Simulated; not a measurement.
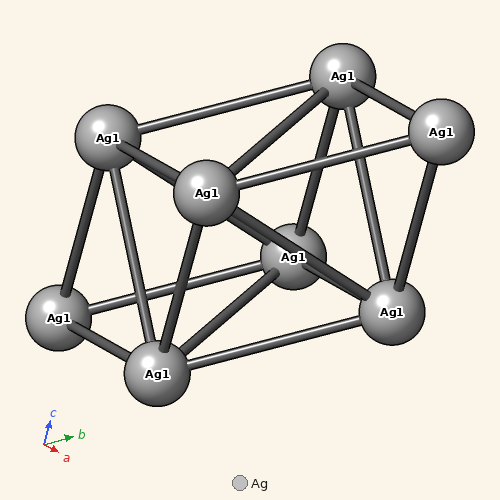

The system is Ag (Fm-3m, No. 225; 1 atom in the cell); the picture shows the reference structure. The cell is strained homogeneously, by one strain along x and y and another along z, with fractional coordinates fixed (x, y and z along the cube axes). First axis: strain along x and y. Second axis: strain along z. The grid has 5 × 5 points. All energies are given in meV/atom relative to the lowest grid point. The reference cell is the one listed in the database, not relaxed at this level. The k-mesh is coarse, so small energy differences aren't converged. Computed with DFT PBE, scalar-relativistic, plane waves, PAW. Settings: cutoff 420 eV, k-mesh 10×10×10 (coarse), gaussian smearing 0.15 eV, no spin polarisation.

Its coordinates:

```yaml
crystal:
  lattice:
    - [0.00000, 2.04310, 2.04310]
    - [2.04310, 0.00000, 2.04310]
    - [2.04310, 2.04310, 0.00000]
  atoms:
    - { symbol: Ag, position: [0.00000, 0.00000, 0.00000] }
```

Range: strain along x and y from −3.0 to 3.0 %; strain along z from −3.0 to 3.0 %.

> What will the energy surface look like?

The lowest grid point is at strain along x and y = 1.5 %, strain along z = 1.5 %. The highest grid point, strain along x and y = −3.0 %, strain along z = −3.0 %, lies 116 meV/atom above the lowest.

| strain along z ↓, strain along x and y → | −3.0 | −1.5 | 0.0 | 1.5 | 3.0 |
| --- | --- | --- | --- | --- | --- |
| 3.0 | 39 | 15 | 2 | 1 | 8 |
| 1.5 | 53 | 23 | 6 | 0 | 3 |
| 0.0 | 70 | 34 | 12 | 2 | 1 |
| −1.5 | 91 | 49 | 22 | 6 | 1 |
| −3.0 | 116 | 68 | 35 | 14 | 4 |

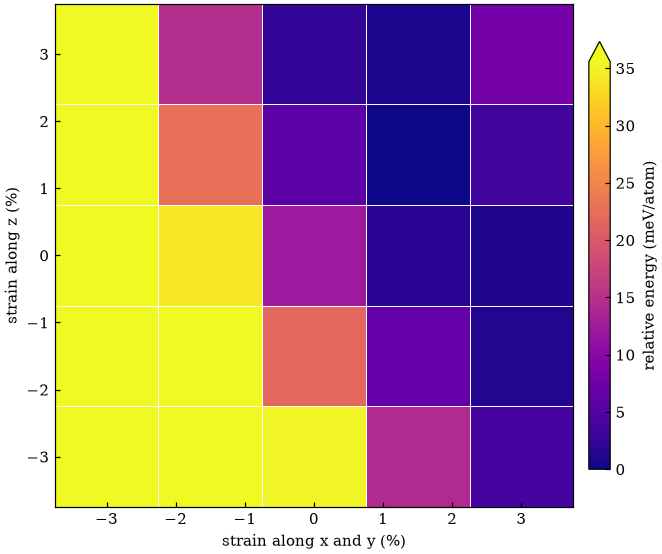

The picture shows one coloured cell a grid point, one colour for all values above the top of the scale.
